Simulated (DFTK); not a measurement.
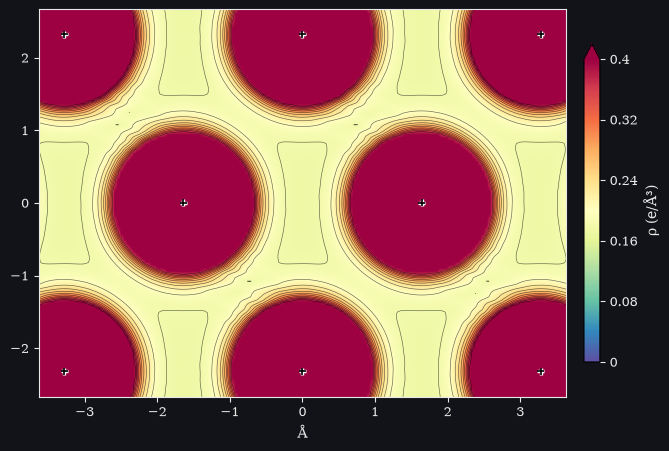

The valence electron density on a plane through atoms (crosses mark nuclei in the plane).

These are results of Kohn-Sham DFT of a periodic cell, PBE, dojo.nc.sr.PBE.v0_4_1.standard.upf in DFTK, not measurements.

Candidates:
A. Si, a = 3.85 Å, b = 6.61 Å, c = 6.33 Å, α = 90.00°, β = 90.00°, γ = 90.29°. Space group P2₁/m; a structure from a database of computed crystals, not necessarily the ambient phase; changed on purpose from its base cell (strain = 0.01).
B. Ti, a = 3.28 Å, b = 3.28 Å, c = 3.28 Å, α = 90.00°, β = 90.00°, γ = 90.00°. Space group Im-3m; computed pressure about −2 GPa in this cell.
C. HfTe2, a = 3.99 Å, b = 3.99 Å, c = 7.03 Å, α = 90.00°, β = 90.00°, γ = 120.00°. Space group P-3m1; a cell that goes back to a database of computed crystals (as listed there, or changed since), not necessarily the ambient phase.

Question: Which system is this?

Answer: Candidate B: Ti on the (101̄) plane of the conventional cell, which holds Ti. Ti–Ti (2.84 Å): ρ at the midpoint is about 0.19 e/Å³.

Time and hardware: 3 timed runs behind this (PBE single point) took 77 s to 5.8 min of wall time each, on one thread of AMD EPYC 7571 or Intel Xeon 6975P-C (Granite Rapids). Launch command: `julia --threads=1 run.jl`. The hosts were shared with other jobs, which can slow a run.
